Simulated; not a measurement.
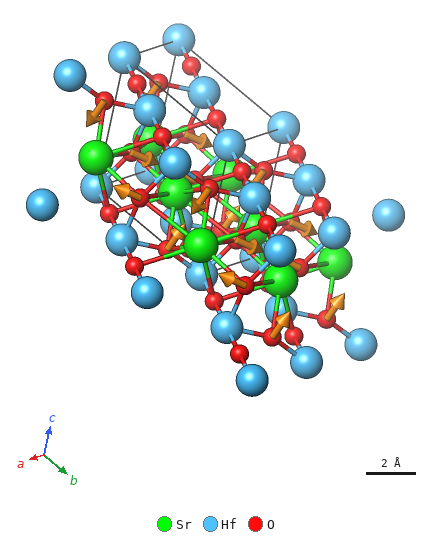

A relaxation of crystalline SrHfO$_{3}$ (set up in I4/mcm). The starting structure is drawn; orange arrows show the displacements (the part carried along by the change of the cell is left out), 30 times their true length.

A ball-and-stick model of the cell of the calculation, repeated 2 × 2 × 1 with one cell outlined, seen slightly off an axis.

All numbers below come from DFT PBEsol, scalar-relativistic, plane waves, PAW.

The input:
```yaml
crystal:
  lattice:
    - [-2.86398873, 2.86398873, 4.13293602]
    - [2.86398873, -2.86398873, 4.13293602]
    - [2.86398873, 2.86398873, -4.13293602]
  atoms:
    - { symbol: Sr, position: [0.25, 0.75, 0.5] }
    - { symbol: Sr, position: [0.75, 0.25, 0.5] }
    - { symbol: Hf, position: [0.5, 0.5, 0.0] }
    - { symbol: Hf, position: [0.0, 0.0, 0.0] }
    - { symbol: O, position: [0.69841257, 0.19841257, 0.89682514] }
    - { symbol: O, position: [0.19841257, 0.30158743, 0.5] }
    - { symbol: O, position: [0.80158743, 0.69841257, 0.5] }
    - { symbol: O, position: [0.30158743, 0.80158743, 0.10317486] }
    - { symbol: O, position: [0.75, 0.75, 0.0] }
    - { symbol: O, position: [0.25, 0.25, 0.0] }
basis:
  ecutwfc: 420
kpoints:
  mp_grid: { grid: [6, 6, 6] }
hamiltonian:
  xc: pbesol
scf:
  occupations: { method: gaussian, width: 0.02 }
output:
  forces: true
  stress: true
  eigenvalues: true
relax:
  adjacent_minimum: "off"
  f_tol: 0.005
  max_steps: 80
  cell: { stress_tol: 0.05 }
```

Run as
```bash
dft run input.yaml --threads 8 --pin off --max-ram 16384MiB --backend cpu --events-out ev --progress --plain --runs-dir out
```

What did the optimiser do to the structure, and how much energy did it gain?

After 4 accepted moves (5 points after the start) the energy has fallen by 1.3 meV per atom. Largest force component: 0.099 eV/Å at the start, under 0.0001 eV/Å at the end. Pressure: 0.01 GPa at the start and −0.02 GPa at the end. At 1 point the geometry stayed and the basis and grid were re-selected for the new cell (energy shift of 0.2 meV per atom at most each time). The largest moves relative to the cell, 0.047 Å, are those of O5, O6, O7 and O8. O6 goes along [−1 1 0]. Sr and Hf stay in place. The volume changes by −0.4 %, with a = b = c 5.787 → 5.782 Å (−0.1 %), γ 88.8° → 88.7°. Among the contacts that change: Sr1–O5 3.200 → 3.232 Å, Sr1–O5 (another image) 2.618 → 2.588 Å, Sr1–O10 2.864 → 2.857 Å, Sr1–Hf3 3.532 → 3.527 Å. Bond angles that change, for instance: Hf3–O6–Hf4 156.7° → 154.1°. The space group stays I4/mcm (No. 140).

The PBEsol cell relaxation behind this (10 atoms in its input) took 13 s of wall time on 8 threads of Arm Neoverse V2, with a peak memory of 0.82 GiB. The host was shared, and the program was a development build.
